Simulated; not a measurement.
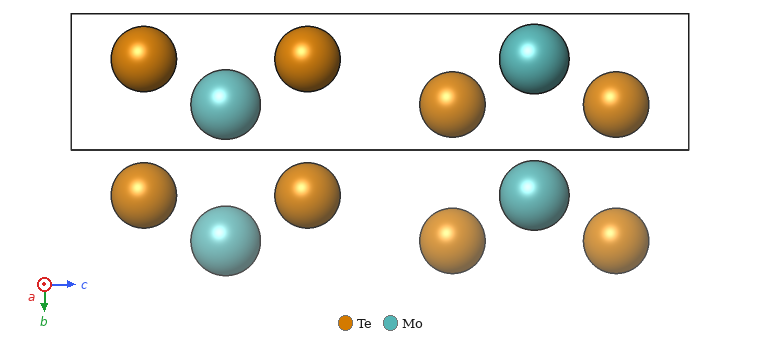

Projection along an edge of the hexagonal mesh, stacking direction c to the right. Every atom sits on one of the three columns of the mesh; call them A, B, C in the order in which they first turn up. The sequence starts with the first layer at or above the cell's origin.

System Te₂Mo; source of the atomic positions: coordinates from a relaxation with the program, DFT PBE+D3(BJ), scalar-relativistic, plane waves, PAW.

> Give the sequence of layers in one repeat, with element and column.

Te(A) – Mo(B) – Te(A) – Te(B) – Mo(A) – Te(B) (six layers in 13.71 Å).

> How are the Te layers alone stacked?

Te layers alone: AABB, a sequence in which some neighbouring layers lie directly above each other.

> Which positions between or in the Te layers do the other atoms fill?

Mo: two trigonal-prismatic sites, counted in one hexagonal cell. Two of the four gaps between Te layers are empty, 3.22 Å wide.

> What short polytype symbol fits?

Polytype symbol 2H, the symbol of a layered MX2 polytype (number of slabs in the repeat and lattice).

Heights of the layers:

```tsv
layer	atoms (column)	height (Å)	to next (Å)
1	Te(A)	1.61	1.82
2	Mo(B)	3.43	1.82
3	Te(A)	5.24	3.22
4	Te(B)	8.46	1.82
5	Mo(A)	10.28	1.82
6	Te(B)	12.10	3.22
```

Timing: a run of the PBE+D3(BJ) cell relaxation behind this (12 atoms in its input) needed 20 min of wall time on 2 threads of AMD EPYC 7R43 (Zen 3), with a peak memory of 1.4 GiB. The command was `dft run input.yaml --threads 2 --pin off --max-ram 5120MiB --backend cpu --events-out ev --progress --plain --runs-dir out`. The host was shared, and the program was a development build.
